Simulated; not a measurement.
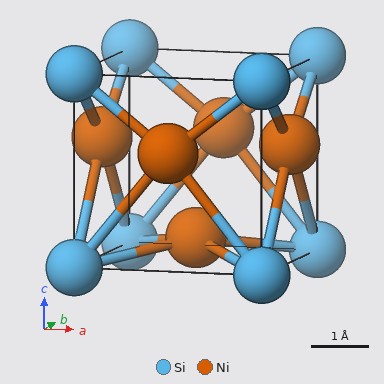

Figure: ball-and-stick view slightly off an axis. The conventional unit cell is drawn as a box.

SiNi3, space group P4mm (No. 99), a = 3.46 Å, b = 3.46 Å, c = 3.46 Å, α = 90.00°, β = 90.00°, γ = 90.00°.

Method used: DFT PBEsol, scalar-relativistic, plane waves, PAW. It ran with an energy cutoff of 420 eV, k-grid 14×14×14, Gaussian smearing of 0.15 eV, no spin polarisation (a spin-restricted run, not always the ground state).

**How large a gap does the method give, if there is one?**

No gap: in this calculation bands cross the Fermi level.

**Under what pressure is the structure?**

The computed pressure is 8.1 GPa (compressed: it would expand). The stress isn't hydrostatic: its largest component is 9.1 GPa in size.

The initial geometry was a structure as deposited in the Crystallography Open Database. The cell was then strained or its atoms displaced on purpose. It went into a calculation with the program.

At this level of theory the run's own cell isn't at rest (compressed, at 8 GPa and forces up to 2.9 eV/Å), so its distances can differ from those at equilibrium, the more so the softer the solid.

Timing: the PBEsol single point behind this (4 atoms in its input) took 34 s of wall time on one thread of Intel Xeon Platinum 8259CL (Skylake/Cascade Lake), with a peak memory of 0.6 GiB. The host was shared, so the time is rough. The program was a development build.
